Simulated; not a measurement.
# Geometry relaxation of SbPt

The run: geometry relaxation of SbPt (P6₃/mmc, 4 atoms in the cell). Method and program: DFT PBE, scalar-relativistic, plane waves, PAW, no spin polarisation.

The structure was made by swapping elements on the sites of another compound; it need not be a known phase. It belongs to a series of runs on one base structure; here: Ni -> Pt on all its sites, cell and atoms relaxed. Figures and captions count atoms from 1; the log counts them from 0 in places.

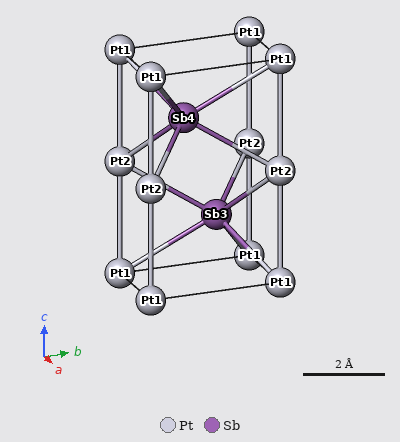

**Figure 1.** The starting structure (ball-and-stick view of the cell of the calculation, seen slightly off an axis; atoms are numbered from 1 in the order of the input). An atom can appear more than once, as a periodic image.

### The input
```yaml
crystal:
  lattice:
    - [4.2069461897, 0.0, 0.0]
    - [-2.1034730948, 3.6433222727, 0.0]
    - [0.0, 0.0, 5.5978816425]
  atoms:
    - { symbol: Pt, position: [0.0, 0.0, 0.0] }
    - { symbol: Pt, position: [0.0, 0.0, 0.5] }
    - { symbol: Sb, position: [0.3333333333, 0.6666666667, 0.25] }
    - { symbol: Sb, position: [0.6666666667, 0.3333333333, 0.75] }
basis:
  ecutwfc: 420
kpoints:
  mp_grid: { grid: [12, 12, 8] }
hamiltonian:
  xc: pbe
scf:
  occupations: { method: gaussian, width: 0.1 }
output:
  forces: true
  stress: true
  eigenvalues: true
relax:
  adjacent_minimum: "off"
  f_tol: 0.01
  max_steps: 60
  cell: { stress_tol: 0.1 }
```

Machine: 1 thread of Arm Neoverse V1, 24 GiB of memory available, shared host.

Launched with:
```bash
dft run input.yaml --threads 1 --pin off --max-ram 2560MiB --backend cpu --events-out ev --progress --plain --runs-dir out
```

### The program's output
```
Engine: dft, aarch64-unknown-linux-gnu
Pseudopotentials: kind: paw
Pseudopotential: Pt, paw, valence charge 18, recommended cutoff 420 eV (normal), Pt.paw
Pseudopotential: Sb, paw, valence charge 15, recommended cutoff 420 eV (normal), Sb.paw
Functional definition: PBE
  parameter kappa = 0.804
  parameter beta = 0.06672455060314922
  exchange = pbe_x(kappa = kappa, mu = beta*pi^2/3)
  correlation = pbe_c(beta = beta)
Crystal: 4 atoms, lattice volume = 85.800 Å³
Basis set: ecut = 420 eV, 1657 PW (Γ), exchange–correlation on 60×60×80 points (8 copies of the dense FFT grid, shifted against one another)
Bands: 40, of which v1, the nominal top of the filled ones, is band 33 counted from 1 (32 counted from 0)
Symmetry: 24 space group operations
Space group: P63/mmc (ITA 194), of the structure as read, at distance tolerance 4.4e-5 Å
k-points: 95 of 1152
Non-local potential: Pt, projectors of the file, l = 0: 3, l = 1: 2, l = 2: 2, l = 3: 1
Non-local potential: Sb, projectors of the file, l = 0: 2, l = 1: 2, l = 2: 2, l = 3: 2
PAW form: soft (Blöchl's): semilocal exchange-correlation on the pseudo side does not see the compensation charge
PAW one-centre angular grid: Pt, 590 points (default); XC on 64 Gauss nodes
PAW one-centre angular grid: Sb, 590 points (default); XC on 64 Gauss nodes
Initial density: superposition of atomic densities (neutral atoms: chi_scale 0, normalization atom), corrected by the library's trained network
Initial wavefunctions: pseudopotential atomic-orbital guess
Functional: x = pbe(κ = 0.804, μ = 0.2195149727645171), c = pbe(β = 0.06672455060314922)
SCF iter   1: F=—  HF=-38016.613075 eV  |F-HF|=—  |Δ(HF+E_count)|=         —  Δρ=2.28e-3  dr2=1.61e-3  ethr=1.77e-3  ⟨swp⟩=6.3  Hψ=14858  notcnv=0  defer=5
preconditioner: auto → LDOS  [metal: Δε(μ)=0.005 eV  Ē_g=8.316 eV  σ=0.100 eV  W_gap=0.03  n_scr=22 (ndim 8)  ℏωp=22.0 eV  f_vac=0.017  D(μ)=1.96/eV (n_scr^D=8)  β→1.0]
SCF iter   2: F=—  HF=-38016.614700 eV  |F-HF|=—  |Δ(HF+E_count)|=   1.62e-3  Δρ=6.88e-4  dr2=4.38e-4  ethr=2.44e-6  ⟨swp⟩=3.0  Hψ=8342  notcnv=0  defer=16
SCF iter   3: F=—  HF=-38016.614586 eV  |F-HF|=—  |Δ(HF+E_count)|=   1.14e-4  Δρ=1.67e-4  dr2=1.41e-5  ethr=6.63e-7  ⟨swp⟩=2.0  Hψ=5808  notcnv=0  defer=16
SCF iter   4: F=—  HF=-38016.614579 eV  |F-HF|=—  |Δ(HF+E_count)|=   6.56e-6  Δρ=2.71e-5  dr2=5.85e-7  ethr=2.13e-8  ⟨swp⟩=2.0  Hψ=6579  notcnv=0  defer=16
iter 5 did not close the SCF: its close was put off for the readings that it lacked (scf_convergence_deferred on its scf_iter line)
SCF iter   5: F=-38016.614579 eV  HF=-38016.614579 eV  |F-HF|=5.17e-8  |Δ(HF+E_count)|=   3.75e-8  Δρ=1.01e-5  dr2=7.18e-8  ethr=8.86e-10  ⟨swp⟩=2.0  Hψ=6716  notcnv=0  defer=16
SCF iter   6: F=-38016.614579 eV  HF=-38016.614579 eV  |F-HF|=4.53e-9  |Δ(HF+E_count)|=   1.76e-8  Δρ=3.06e-6  dr2=7.32e-9  ethr=1.09e-10  ⟨swp⟩=5.8  Hψ=16509  notcnv=0
SCF 1 converged in 6 iterations: F = -38016.614579 eV  dr2 = 7.32e-9
  greatest PAW one-centre occupation: 1.000 electrons in one spin orbital (limit 2), on the Pt atom at site 1 (counted from 0), in its partial waves of l = 0
relax step   1: F+E_penalty+E_count = -38016.61457923 eV  Δ(F+E_penalty+E_count) = +0.000e0 eV  max|allowed force component| = 1.388e-17 eV/Å  Δτ_max = 0.0000 Å  P = -0.005 GPa  Ω = 85.800 Å³  (6 SCF iters, dr2 threshold 1.00e-7 eV, accepted)
Crystal: 4 atoms, lattice volume = 85.879 Å³
Basis set: ecut = 420 eV, 1669 PW (Γ), exchange–correlation on 60×60×80 points (8 copies of the dense FFT grid, shifted against one another)
Initial density: handed on by an earlier stage of this run
Initial wavefunctions: those handed on with the density
iter 1 solved again at ethr=1.86e-6 eV; its pass at ethr=3.10e-3 eV (dr2=1.23e-3 eV) is discarded
SCF iter   1: F=—  HF=-38016.617066 eV  |F-HF|=—  |Δ(HF+E_count)|=         —  Δρ=2.16e-3  dr2=1.26e-3  ethr=1.86e-6  ⟨swp⟩=1.8  Hψ=20813  notcnv=0
preconditioner: auto → LDOS  [metal: Δε(μ)=0.016 eV  Ē_g=8.319 eV  σ=0.100 eV  W_gap=0.09  n_scr=22 (ndim 8)  ℏωp=21.9 eV  f_vac=0.021  D(μ)=2.05/eV (n_scr^D=20)  β→1.0]
SCF iter   2: F=—  HF=-38016.616840 eV  |F-HF|=—  |Δ(HF+E_count)|=   2.26e-4  Δρ=1.72e-4  dr2=1.61e-5  ethr=1.86e-6  ⟨swp⟩=2.1  Hψ=5106  notcnv=0
SCF iter   3: F=—  HF=-38016.616841 eV  |F-HF|=—  |Δ(HF+E_count)|=   1.60e-6  Δρ=4.68e-5  dr2=1.61e-6  ethr=6.06e-10  ⟨swp⟩=7.8  Hψ=18645  notcnv=0
SCF iter   4: F=-38016.616841 eV  HF=-38016.616841 eV  |F-HF|=9.21e-8  |Δ(HF+E_count)|=   4.97e-7  Δρ=1.33e-5  dr2=1.42e-7  ethr=6.06e-10  ⟨swp⟩=6.0  Hψ=15239  notcnv=0
SCF 2 converged in 4 iterations: F = -38016.616841 eV  dr2 = 1.42e-7
relax step   2: F+E_penalty+E_count = -38016.61684062 eV  Δ(F+E_penalty+E_count) = -2.261e-3 eV  max|allowed force component| = 1.619e-17 eV/Å  Δτ_max = 0.0000 Å  P = +0.118 GPa  Ω = 85.879 Å³  energy of the carried Pulay correction = -2.108e-6 eV  (4 SCF iters, dr2 threshold 4.00e-7 eV, accepted)
Crystal: 4 atoms, lattice volume = 85.946 Å³
Basis set: ecut = 420 eV, 1681 PW (Γ), exchange–correlation on 60×60×80 points (8 copies of the dense FFT grid, shifted against one another)
iter 1 solved again at ethr=3.33e-7 eV; its pass at ethr=3.10e-3 eV (dr2=2.20e-4 eV) is discarded
SCF iter   1: F=—  HF=-38016.618653 eV  |F-HF|=—  |Δ(HF+E_count)|=         —  Δρ=8.76e-4  dr2=1.88e-4  ethr=3.33e-7  ⟨swp⟩=2.2  Hψ=19434  notcnv=0
preconditioner: auto → LDOS  [metal: Δε(μ)=0.028 eV  Ē_g=8.310 eV  σ=0.100 eV  W_gap=0.16  n_scr=22 (ndim 8)  ℏωp=21.9 eV  f_vac=0.019  D(μ)=1.99/eV (n_scr^D=8)  β→1.0]
SCF iter   2: F=—  HF=-38016.618618 eV  |F-HF|=—  |Δ(HF+E_count)|=   3.48e-5  Δρ=9.64e-5  dr2=6.84e-6  ethr=2.86e-7  ⟨swp⟩=2.1  Hψ=5114  notcnv=0
SCF iter   3: F=—  HF=-38016.618617 eV  |F-HF|=—  |Δ(HF+E_count)|=   8.23e-7  Δρ=4.35e-5  dr2=1.36e-6  ethr=6.06e-10  ⟨swp⟩=7.1  Hψ=18423  notcnv=0
SCF iter   4: F=-38016.618617 eV  HF=-38016.618617 eV  |F-HF|=8.06e-9  |Δ(HF+E_count)|=   4.65e-7  Δρ=5.32e-6  dr2=2.28e-8  ethr=6.06e-10  ⟨swp⟩=5.4  Hψ=13814  notcnv=0
SCF 3 converged in 4 iterations: F = -38016.618617 eV  dr2 = 2.28e-8
  greatest PAW one-centre occupation: 1.000 electrons in one spin orbital (limit 2), on the Pt atom at site 0 (counted from 0), in its partial waves of l = 0
relax step   3: F+E_penalty+E_count = -38016.61861659 eV  Δ(F+E_penalty+E_count) = -1.776e-3 eV  max|allowed force component| = 6.939e-18 eV/Å  Δτ_max = 0.0000 Å  P = -0.094 GPa  Ω = 85.946 Å³  energy of the carried Pulay correction = -3.921e-5 eV  (4 SCF iters, dr2 threshold 4.00e-7 eV, accepted)
Crystal: 4 atoms, lattice volume = 85.880 Å³
iter 1 solved again at ethr=1.05e-8 eV; its pass at ethr=3.10e-3 eV (dr2=6.93e-6 eV) is discarded
SCF iter   1: F=—  HF=-38016.618671 eV  |F-HF|=—  |Δ(HF+E_count)|=         —  Δρ=8.61e-5  dr2=5.11e-6  ethr=1.05e-8  ⟨swp⟩=3.0  Hψ=17799  notcnv=0
preconditioner: auto → LDOS  [metal: Δε(μ)=0.028 eV  Ē_g=8.317 eV  σ=0.100 eV  W_gap=0.16  n_scr=22 (ndim 8)  ℏωp=21.9 eV  f_vac=0.019  D(μ)=1.99/eV (n_scr^D=8)  β→1.0]
SCF iter   2: F=—  HF=-38016.618671 eV  |F-HF|=—  |Δ(HF+E_count)|=   4.23e-7  Δρ=3.18e-5  dr2=8.87e-7  ethr=7.75e-9  ⟨swp⟩=2.0  Hψ=5012  notcnv=0
SCF iter   3: F=-38016.618670 eV  HF=-38016.618670 eV  |F-HF|=4.30e-8  |Δ(HF+E_count)|=   1.92e-7  Δρ=7.88e-6  dr2=5.28e-8  ethr=8.86e-11  ⟨swp⟩=3.2  Hψ=17498  notcnv=0
SCF 4 converged in 3 iterations: F = -38016.618670 eV  dr2 = 5.28e-8
relax step   4: F+E_penalty+E_count = -38016.61867028 eV  Δ(F+E_penalty+E_count) = -5.369e-5 eV  max|allowed force component| = 2.255e-17 eV/Å  Δτ_max = 0.0000 Å  P = +0.008 GPa  Ω = 85.880 Å³  energy of the carried Pulay correction = -1.319e-5 eV  (3 SCF iters, dr2 threshold 5.85e-8 eV, accepted)
Initial wavefunctions: pseudopotential atomic-orbital guess (no wavefunctions were taken with the density)
iter 1 solved again at ethr=6.11e-8 eV; its pass at ethr=3.10e-3 eV (dr2=4.03e-5 eV) is discarded
SCF iter   1: F=—  HF=-38016.618668 eV  |F-HF|=—  |Δ(HF+E_count)|=         —  Δρ=3.42e-5  dr2=1.08e-7  ethr=6.11e-8  ⟨swp⟩=3.7  Hψ=24121  notcnv=0
SCF iter   2: F=—  HF=-38016.618674 eV  |F-HF|=—  |Δ(HF+E_count)|=   6.29e-6  Δρ=7.38e-6  dr2=3.63e-8  ethr=1.63e-10  ⟨swp⟩=2.0  Hψ=6938  notcnv=0
SCF iter   3: F=—  HF=-38016.618674 eV  |F-HF|=—  |Δ(HF+E_count)|=   2.50e-8  Δρ=1.77e-6  dr2=7.67e-10  ethr=5.50e-11  ⟨swp⟩=2.0  Hψ=6732  notcnv=0
SCF iter   4: F=-38016.618674 eV  HF=-38016.618674 eV  |F-HF|=9.46e-11  |Δ(HF+E_count)|=   1.39e-8  Δρ=2.36e-7  dr2=2.75e-11  ethr=1.00e-12  ⟨swp⟩=6.2  Hψ=14201  notcnv=0
SCF 5 converged in 4 iterations: F = -38016.618674 eV  dr2 = 2.75e-11
relax step   5: F+E_penalty+E_count = -38016.61867405 eV  Δ(F+E_penalty+E_count) = -3.768e-6 eV  max|allowed force component| = 1.561e-17 eV/Å  Δτ_max = 0.0000 Å  P = +0.007 GPa  Ω = 85.880 Å³  stress off target by 7.57e-3 GPa  SCF on the basis re-selected at this cell (its energy is not comparable with the rows above)  (4 SCF iters)
```

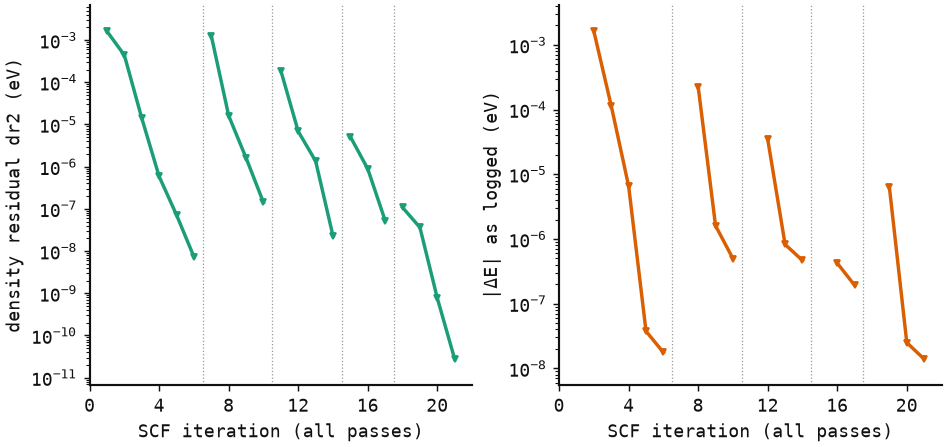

**Figure 2.** Convergence of the self-consistent field: density residual dr2 and size of the energy change against the SCF iteration. The dotted lines part the SCF passes of the relaxation: geometry steps, rejected trials and re-solves on a re-selected basis. The 5 passes take 3 to 6 iterations each, 21 in all.

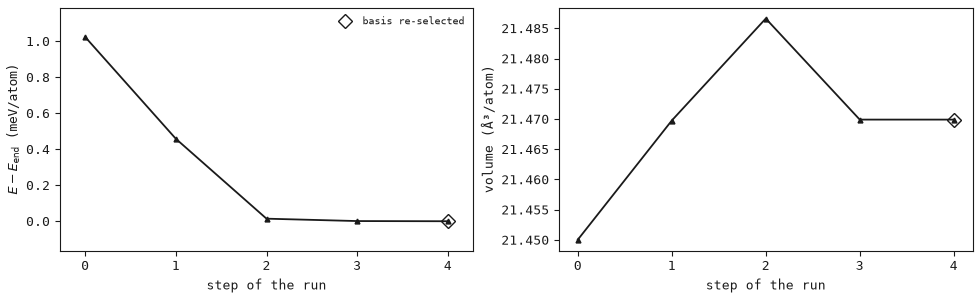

**Figure 3.** Progress of the relaxation, step by step (the first geometry is step 0 here and step 1 in the log).

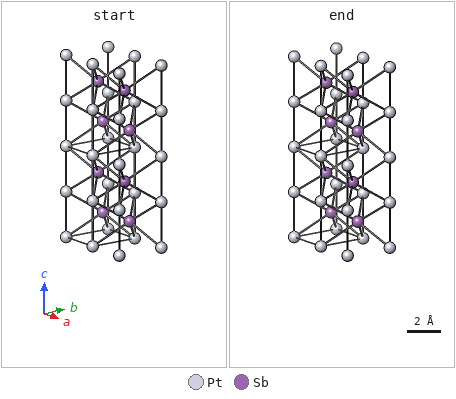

**Figure 4.** Before (left) and after (right) the relaxation, at one scale (ball-and-stick view of the cell of the calculation, repeated 2 × 1 × 2, seen slightly off an axis). Over 3 geometry steps the energy falls by 1.0 meV per atom. All forces vanish by symmetry, so only the cell relaxes. Pressure: 0.00 GPa at the start and 0.01 GPa at the end. The atoms keep their places relative to the cell (all moves are under 0.005 Å). The volume changes by +0.1 %, with a = b 4.207 → 4.228 Å (+0.5 %), c 5.598 → 5.548 Å (−0.9 %). Among the contacts that change: Pt1–Pt2 2.799 → 2.774 Å, Pt1–Sb3 2.803 → 2.807 Å. The space group stays P6_3/mmc (No. 194). A last SCF at the same geometry on a re-selected plane-wave basis shifts the energy by next to nothing (0.0 meV per atom). (Atoms are counted from 1 in the order of the input.)

```
basis re-selected at this cell: Δ(F+E_penalty+E_count) = -3.768e-6 eV, ΔP = -0.001 GPa vs the last step (what re-selecting the basis moved, of the pressure what is left beyond the Pulay correction that the steps carried, after the strain that the cell walked since its last selection, with what the two solves' SCF thresholds leave and, on support functions, any second-order correction that the steps lacked; it is no measure of the basis error at this ecutwfc). This SCF's stress stands 7.57e-3 GPa from its target on what of the cell is left free (relax.cell.stress_tol is 1.00e-1 GPa) and its largest allowed force component is 1.56e-17 eV/Å (relax.f_tol is 1.00e-2 eV/Å): within both
SCF converged after 4 iterations
Free energy (F): -38016.618674 eV
Harris-Foulkes:  -38016.618674 eV  (|F-HF|=9.46e-11)
Internal energy: -38016.608715 eV  (E = F + TS)
E sigma→0 (E₀):  -38016.613694 eV
Entropy (-TS):   -0.009959 eV (-2.490 meV/atom)
Fermi energy:    15.491397 eV
--- Per-component energies (eV) ---
  E_band       = -728.324171
  E_kinetic    = 1692.761873
  E_local      = -6918.077339  (includes V_loc(G=0)·N_el)
  E_nonlocal   = 1126.435486
  E_hartree    = 2871.252594
  E_xc         = -801.747121
  E_vxc        = -799.998642  (∫ρ·V_xc dr)
  E_paw        = -28062.172986  (= ΣΔE_a)
  E_vpaw       = -1571.950880  (= ΣTr[D̂ρ^β])
  E_aug_tail   = 0.000393  (compensation charges beyond the density's cutoff)
  E_ewald      = -7925.061615
  E_smearing   = -0.009959  (= −TS)
  E_closure    = 0.000000  (closes the sum)
  Σ components = -38016.618674   (vs F -38016.618674, Δ=0.00e0)
--- Forces (eV/Å), atoms counted from 1 ---
  atom   1  Pt    -0.00000000     0.00000000     0.00000000
  atom   2  Pt    -0.00000000     0.00000000     0.00000000
  atom   3  Sb    -0.00000000     0.00000000    -0.00000000
  atom   4  Sb     0.00000000    -0.00000000     0.00000000
  max |Σ_I F_I| component: 2.31e-18 eV/Å
--- Stress (GPa, compression-positive) ---
        0.007571       0.000000      -0.000000
       -0.000000       0.007571      -0.000000
       -0.000000      -0.000000       0.006912
  P = ⅓ Tr σ = 0.0074 GPa (0.074 kbar)
--- Band table (eV; the first three rows and the last of 95) ---
  k-point 0: bands = ["-83.0769", "-83.0656", "-37.5146", "-37.3026", "-37.3026", "-37.2785", "-37.2785", "-37.2623", "-13.9578", "-13.9578", "-13.9481", "-13.9481", "-13.9438", "-13.9438", "-13.9405", "-13.9361", "-13.9282", "-13.9282", "3.0979", "6.7169", "8.9714", "9.8991", "9.8991", "9.9824", "11.3664", "11.3664", "12.1884", "12.1884", "13.5328", "13.5328", "15.4385", "15.4385", "16.2489", "17.7679", "17.9524", "18.6756", "18.8554", "18.8554", "20.8468", "20.8468"]
  k-point 1: bands = ["-83.0765", "-83.0661", "-37.5051", "-37.3017", "-37.3017", "-37.2794", "-37.2794", "-37.2720", "-13.9572", "-13.9572", "-13.9483", "-13.9483", "-13.9434", "-13.9434", "-13.9403", "-13.9362", "-13.9289", "-13.9289", "3.1762", "6.3495", "9.3957", "9.9628", "9.9628", "10.0961", "11.4184", "11.4184", "12.0673", "12.0673", "13.3234", "13.3234", "15.7304", "15.7304", "15.8015", "17.0844", "18.3235", "18.7948", "18.7948", "19.2195", "20.8956", "20.8956"]
  k-point 2: bands = ["-83.0753", "-83.0673", "-37.4781", "-37.2997", "-37.2991", "-37.2991", "-37.2820", "-37.2820", "-13.9556", "-13.9556", "-13.9489", "-13.9489", "-13.9423", "-13.9423", "-13.9398", "-13.9366", "-13.9311", "-13.9311", "3.4088", "5.6469", "10.1506", "10.1506", "10.2346", "10.4196", "11.5711", "11.5711", "11.7390", "11.7390", "12.9186", "12.9186", "14.9702", "16.0372", "16.3596", "16.3596", "18.6005", "18.6005", "19.0327", "19.8814", "21.0355", "21.0355"]
  k-point 94: bands = ["-83.0713", "-83.0713", "-37.3892", "-37.3892", "-37.2918", "-37.2918", "-37.2915", "-37.2915", "-13.9495", "-13.9495", "-13.9452", "-13.9452", "-13.9432", "-13.9432", "-13.9419", "-13.9419", "-13.9286", "-13.9286", "5.6120", "5.6120", "9.9582", "9.9582", "9.9702", "9.9702", "11.2213", "11.2213", "12.0857", "12.0857", "12.3020", "12.3020", "13.4404", "13.4404", "13.8628", "13.8628", "19.5410", "19.5410", "20.9159", "20.9159", "21.6430", "21.6430"]
--- Relaxed structure (4 steps of the walk, 4 accepted, 1 SCFs on fresh bases) ---
  F+E_penalty+E_count = -38016.61867405 eV   max|allowed force component| = 1.561e-17 eV/Å   (the final SCF, on the basis selected at the relaxed cell)
  cell:  # Å, volume = 85.8796 Å³
    - [4.227933054166319, -2.9011521650915113e-11, -6.812242849990147e-34]
    - [-2.1139665270580346, 3.6614974304224672, 4.467237113380066e-34]
    - [-1.2221882831134045e-33, 1.630380072981358e-34, 5.547577342313156]
  atoms:
    - { symbol: Pt, position: [5.32120494465662e-35, -3.8545146782564724e-35, 1.0174673787208886e-34] }
    - { symbol: Pt, position: [-2.1824172064118567e-34, -4.7355466049398146e-35, 0.5000000000000001] }
    - { symbol: Sb, position: [0.33333333333333337, 0.6666666666666667, 0.25000000000000006] }
    - { symbol: Sb, position: [0.6666666666666665, 0.3333333333333333, 0.7500000000000002] }
```

### Trajectory as extended XYZ (Å, eV, eV/Å), 5 frames, from step=1 to step=5
```
4
Lattice="4.2069 0.0000 0.0000 -2.1035 3.6433 0.0000 0.0000 0.0000 5.5979" Properties=species:S:1:pos:R:3:forces:R:3 step=1 energy=-38016.61458 pressure_GPa=-0.00
Pt    0.0000    0.0000    0.0000    0.0000   0.0000   0.0000
Pt    0.0000    0.0000    2.7989    0.0000   0.0000   0.0000
Sb    0.0000    2.4289    1.3995    0.0000   0.0000   0.0000
Sb    2.1035    1.2144    4.1984    0.0000   0.0000   0.0000
4
Lattice="4.2407 0.0000 0.0000 -2.1203 3.6725 0.0000 0.0000 0.0000 5.5142" Properties=species:S:1:pos:R:3:forces:R:3 step=2 energy=-38016.61684 pressure_GPa=0.12
Pt    0.0000    0.0000    0.0000    0.0000   0.0000   0.0000
Pt    0.0000    0.0000    2.7571    0.0000   0.0000   0.0000
Sb    0.0000    2.4484    1.3786    0.0000   0.0000   0.0000
Sb    2.1203    1.2242    4.1357    0.0000   0.0000   0.0000
4
Lattice="4.2282 0.0000 0.0000 -2.1141 3.6617 0.0000 0.0000 0.0000 5.5512" Properties=species:S:1:pos:R:3:forces:R:3 step=3 energy=-38016.61862 pressure_GPa=-0.09
Pt    0.0000    0.0000    0.0000    0.0000   0.0000   0.0000
Pt    0.0000    0.0000    2.7756    0.0000   0.0000   0.0000
Sb    0.0000    2.4411    1.3878    0.0000   0.0000   0.0000
Sb    2.1141    1.2206    4.1634    0.0000   0.0000   0.0000
4
Lattice="4.2279 0.0000 0.0000 -2.1140 3.6615 0.0000 0.0000 0.0000 5.5476" Properties=species:S:1:pos:R:3:forces:R:3 step=4 energy=-38016.61867 pressure_GPa=0.01
Pt    0.0000    0.0000    0.0000    0.0000   0.0000   0.0000
Pt    0.0000    0.0000    2.7738    0.0000   0.0000   0.0000
Sb    0.0000    2.4410    1.3869    0.0000   0.0000   0.0000
Sb    2.1140    1.2205    4.1607    0.0000   0.0000   0.0000
4
Lattice="4.2279 0.0000 0.0000 -2.1140 3.6615 0.0000 0.0000 0.0000 5.5476" Properties=species:S:1:pos:R:3:forces:R:3 step=5 energy=-38016.61867 pressure_GPa=0.01
Pt    0.0000    0.0000    0.0000    0.0000   0.0000   0.0000
Pt    0.0000    0.0000    2.7738    0.0000   0.0000   0.0000
Sb    0.0000    2.4410    1.3869    0.0000   0.0000   0.0000
Sb    2.1140    1.2205    4.1607    0.0000   0.0000   0.0000
```

### Key numbers

- outcome: converged
- space group (tolerance 0.01 Å): P6₃/mmc (194)
- electrons treated: 66
- free energy: −38016.6187 eV
- Fermi energy: 15.491 eV
- gap on the k-point mesh: none (metallic)
- pressure: 0.01 GPa
- final volume: 85.88 Å³
- largest force (length of the vector) at the end: under 0.001 eV/Å
- final cell: a = 4.228 Å, b = 4.228 Å, c = 5.548 Å, α = 90.00°, β = 90.00°, γ = 120.00°
- wall time: 75 s
- peak memory: 0.52 GiB

### Remarks

Spin–orbit coupling is left out, which matters for Pt.
